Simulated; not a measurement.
The input:

```
crystal:
  lattice:
    - [-1.935, 1.935, 3.98]
    - [1.935, -1.935, 3.98]
    - [1.935, 1.935, -3.98]
  atoms:
    - { symbol: Nb, position: [0.0, 0.0, 0.0] }
    - { symbol: Pd, position: [0.75, 0.25, 0.5] }
    - { symbol: Pd, position: [0.25, 0.75, 0.5] }
    - { symbol: Pd, position: [0.5, 0.5, 0.0] }
kpoints:
  mp_grid: { grid: [15, 15, 15] }
  band_path:
    path:
      - [0.0, 0.0, 0.0]
      - [0.0, 0.0, 0.5]
      - [0.25, 0.25, 0.25]
      - [0.0, 0.5, 0.0]
      - [0.0, 0.0, 0.0]
      - [0.5, 0.5, -0.5]
      - [0.309092968, 0.690907032, -0.309092968]
      - [-0.309092968, 0.309092968, 0.309092968]
      - [0.0, 0.0, 0.0]
    npoints: 8
scf:
  occupations: { method: fermi_dirac, width: 0.03 }
hamiltonian:
  xc: pbe
  pseudopotentials: { kind: all_electron, lapw: { basis_error: 0.0005 } }
output:
  forces: true
  stress: true
  eigenvalues: true
  fatbands: true
  populations: true
  dos: { projected: true, de: 0.2, e_range: [-14, 8] }
```

Command:
```bash
dft run input.yaml --threads 1 --pin off --max-ram 3072MiB --backend cpu --events-out ev --progress --plain --runs-dir out
```

What will the band structure and density of states look like? The path is Γ–X–P–N–Γ–M–S–S0–Γ.

A metal: 3 bands cross the Fermi level along this path. Bands cross the Fermi level on every line of the path. At N the nearest levels lie 0.11 eV below and 1.00 eV above the Fermi level. The density of states at the Fermi level is about 1.9 per eV and cell (mean within 0.25 eV), or 0.47 per atom.

The cell is at 10 GPa in this functional.

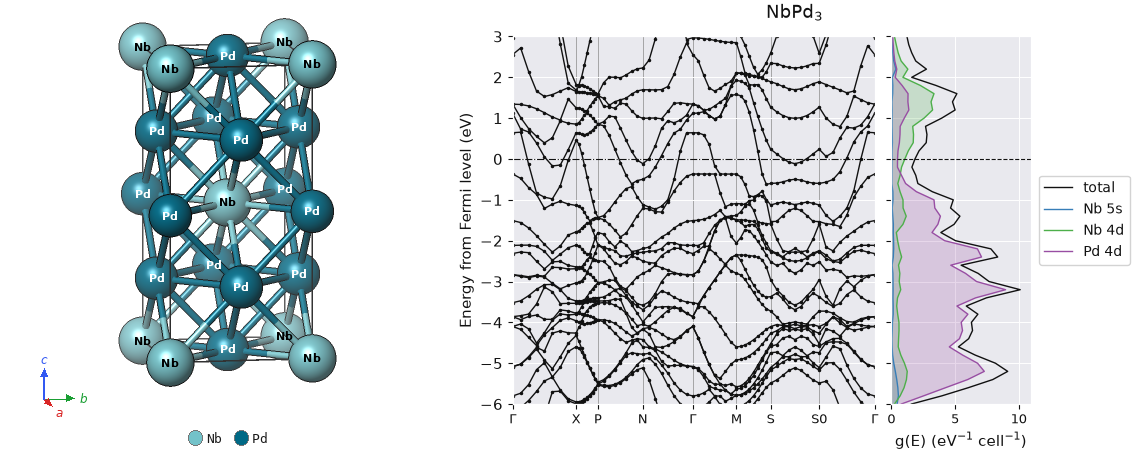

Band structure and density of states, beside the structure. Energies are counted from the Fermi level. The path runs straight from each named point to the next. The partial curves are projected on atomic shells.

Cost: the run behind this (4 atoms in its input) needed 5 min (wall time) on one thread (processor not recorded). The program was a development build.
